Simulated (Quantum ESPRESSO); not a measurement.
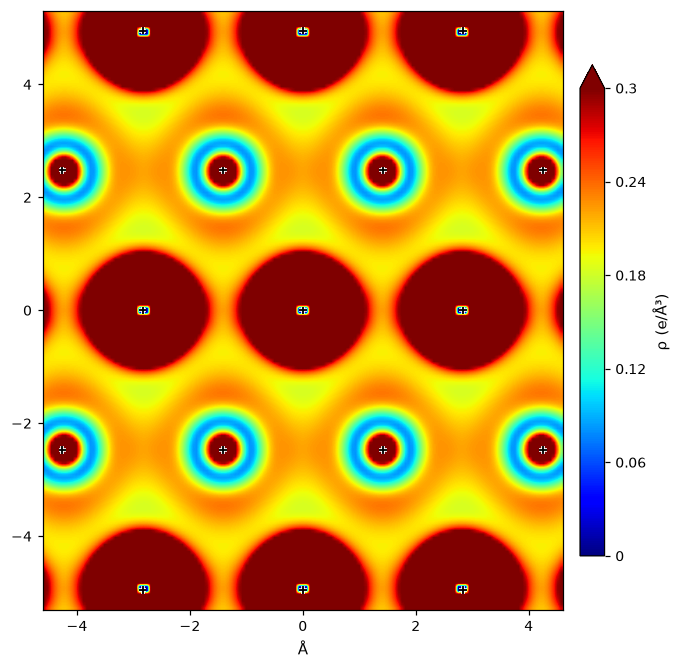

The valence electron density on a plane through atoms (crosses mark nuclei in the plane).

Computed with Kohn-Sham DFT of a periodic cell, PBE, SSSP 1.3 efficiency PBE (Quantum ESPRESSO 7.5).

Candidates:
A. TiH2, a = 3.19 Å, b = 3.19 Å, c = 4.27 Å, α = 90.00°, β = 90.00°, γ = 90.00°. Space group I4/mmm.
B. ZnSe, a = 5.67 Å, b = 5.67 Å, c = 5.67 Å, α = 90.00°, β = 90.00°, γ = 90.00°. Space group F-43m; computed pressure about 2 GPa in this cell.
C. TiAl, a = 2.84 Å, b = 2.84 Å, c = 4.06 Å, α = 90.00°, β = 90.00°, γ = 90.00°. Space group P4/mmm.

Which system is this?

Candidate C: TiAl on the (011) plane of the conventional cell, which holds Ti and Al. Ti–Ti (2.84 Å): ρ is about 0.22 e/Å³ halfway. Al–Al (2.84 Å): the density is about 0.22 e/Å³ at the midpoint.

Timing: 3 timed runs behind this (PBE single point; inputs of 2 to 3 atoms) took 22 to 60 s of wall time each, on one thread of various Intel Xeon processors. The hosts were shared with other jobs.
